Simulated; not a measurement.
**RbTbS2: density, localisation and related maps**

```xyz
16
Lattice="0.0000 2.3381 15.1364 -4.0498 0.0000 0.0000 0.0000 -7.0144 0.0000" Properties=species:S:1:pos:R:3 pbc="T T T"
Tb   -2.0249    0.0000    0.0000
Tb    0.0000    1.1691    7.5682
Tb    0.0000   -3.5072    0.0000
Tb   -2.0249   -2.3381    7.5682
S     0.0000   -5.8453    1.4720
S    -2.0249   -4.6763    9.0402
S    -2.0249   -2.3381    1.4720
S     0.0000   -1.1691    9.0402
S    -2.0249    0.0000    6.0962
S     0.0000    1.1691   13.6643
S     0.0000   -3.5072    6.0962
S    -2.0249   -2.3381   13.6643
Rb   -2.0249   -4.6763    3.7841
Rb    0.0000   -3.5072   11.3523
Rb    0.0000   -1.1691    3.7841
Rb   -2.0249    0.0000   11.3523
```

Space group R-3m (the run itself found C2/m); computed pressure about 2 GPa in this cell; the SCF solution may not be the lowest one; Hubbard U of 7.14 eV on Tb f only; spin-polarised.

All numbers below come from DFT, PAW plane waves, PBE+U.

Core electrons are frozen (PAW), and the valence fields are smoothed inside the atomic spheres.

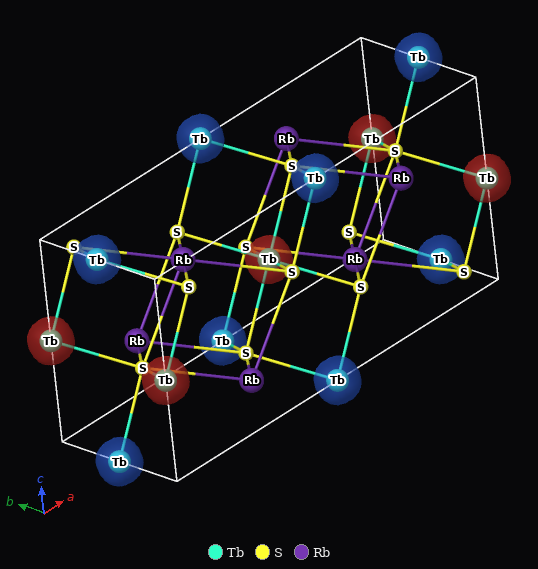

Figure 1. Isosurfaces of the spin density at +1 (blue) and −1 e/Å³ (red), seen at an oblique angle. Sticks mark near contacts.

Q: Where is the spin, and how is it ordered?

A: The largest spin moments sit on Tb: +6.0 μB (×2) and −6.0 μB (×2) in one cell of 16 atoms: antiferromagnetic in this solution, which needn't be the ground state, with some nearest magnetic neighbours parallel and some opposed. The cell of the calculation (8 atoms) carries 0.0 μB of net spin moment.

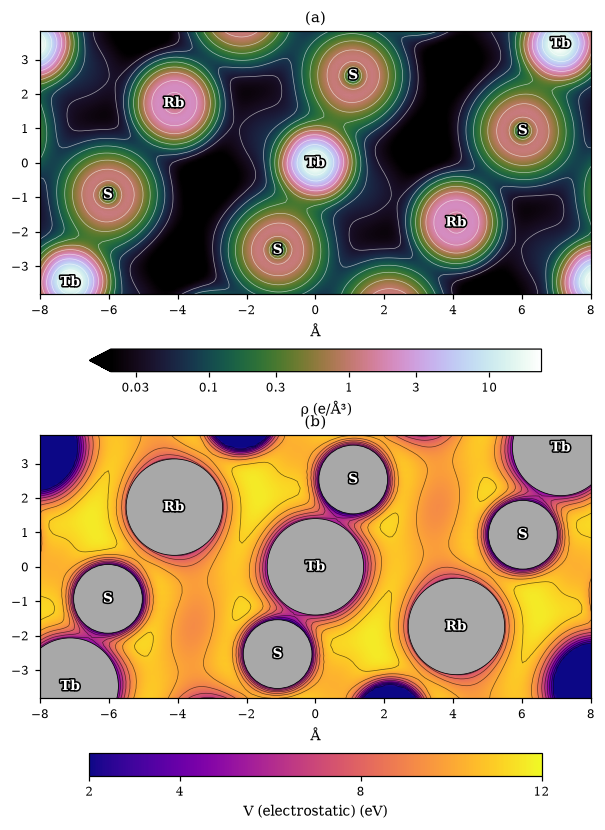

Figure 2. (a) valence electron density; (b) electrostatic potential (local pseudopotential plus Hartree) felt by an electron on the (010) plane of the cell of the magnetic structure. Grey discs cover the atomic cores in the potential map.

Q: Interpret the plot.

A:
- The plane passes through Tb, S and Rb nuclei.
- Tb–S (2.76 Å): the density is about 0.31 e/Å³ at the midpoint.
- Rb–S (3.29 Å): the density is about 0.1 e/Å³ at the midpoint.
- Between the atoms the lowest density in this plane is 0.008 e/Å³.
- Outside the cores the potential energy rises away from the atoms and is highest about 2.3 Å from the nearest atoms; its zero is arbitrary.

Q: What Bader charges does the calculation give?

A: Electrons move from Tb and Rb towards S. Bader charges: Tb +1.87, S −1.32 and Rb +0.78 e.

Run time: the run behind this (8 atoms in its input) took 4.2 min on one thread of Arm Neoverse N1, with a peak memory of 1.6 GiB. The command was `dft run input.yaml --threads 1 --pin off --max-ram 2560MiB --backend cpu --events-out ev --progress --plain --runs-dir out`. The host was shared with other jobs. The program was a development build.
